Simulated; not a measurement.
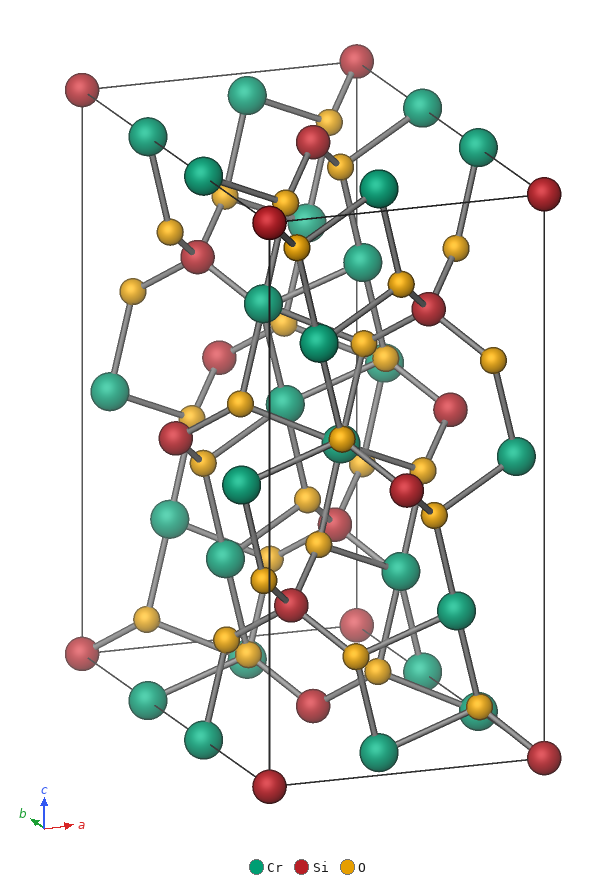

The image is a ball-and-stick drawing of a crystal, viewed slightly off an axis. One conventional unit cell is framed, with atoms on its boundary repeated. Cell: a = 5.75 Å, b = 10.24 Å, c = 11.45 Å, α = 90.00°, β = 90.00°, γ = 90.00°.

The model was built from a structure as deposited in the Crystallography Open Database, scaled to 99.9 % of the listed volume. This is the structure after a relaxation with DFT, PAW plane waves, PBE+U.

**What is this?**

It has the composition Cr2SiO4. The structure has Fddd (No. 70) symmetry and a face-centred orthorhombic lattice. In the cell are 16 Cr, 8 Si, 32 O, which makes 8 formula units. Cr is coordinated by four O at about 2.0 to 2.2 Å. About every Si there are four O in a distorted tetrahedral arrangement at about 1.7 Å. Around each O lie two Cr and one Si (about 2.0 to 2.2 Å to Cr, 1.7 Å to Si). Some metal-metal contacts may not be counted. The bonds build a three-dimensional framework.

Theory: DFT, PAW plane waves, PBE+U. Numerical settings: a cutoff energy of 420 eV, k-points about 0.35 Å⁻¹ apart, Fermi-Dirac smearing of 0.05 eV, U_eff = 4.54 eV on Cr d, collinear spins.

**Which atoms carry magnetic moments in this run, and how do they order?**

The state reached is antiferromagnetic. Sizes: Cr 3.1 μB; net moment 0.0 μB in the run's cell of 14 atoms.

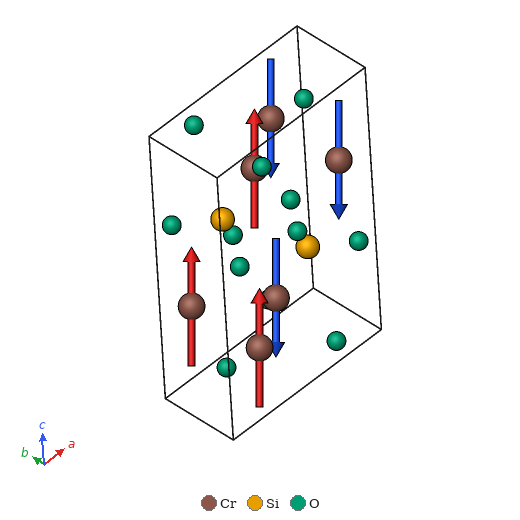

Site moments above 0.25 μB as arrows, small induced ones on non-metal atoms left out (red along the largest or up, blue against, purple across). The run's cell of 14 atoms is drawn in a reduced setting, so axes and origin can differ from the first picture.

**What is the electronic character?**

A semiconductor at this level, with a gap of 2.45 eV on the k-mesh.

**Estimate the Bader charges.**

Cr +1.45 e; Si +3.23 e; O -1.53 e.

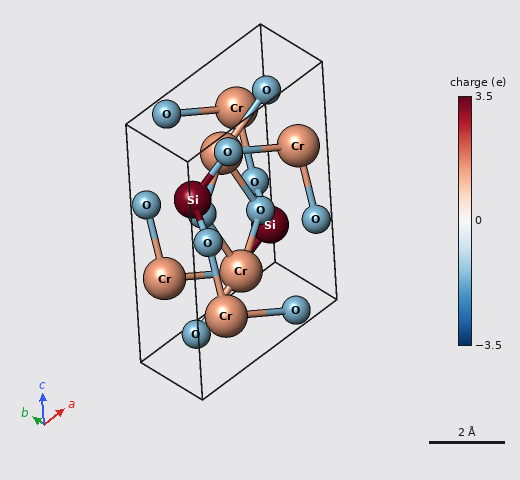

The atoms coloured by those charges. The run's cell of 14 atoms is drawn in a reduced setting, so axes and origin can differ from the first picture.

**Do the forces and the stress vanish for this geometry?**

Yes. All forces vanish to within 0.01 eV/Å. The pressure is 0.0 GPa, close to zero.

Time and hardware: the run behind this (14 atoms in its input) took 15 min (wall time) on 2 threads of Arm Neoverse V2. The command was `dft run input.yaml --threads 2 --pin off --max-ram 4096MiB --backend cpu --events-out ev --progress --plain --runs-dir out`. The host was shared, so the time is rough. The program was a development build.
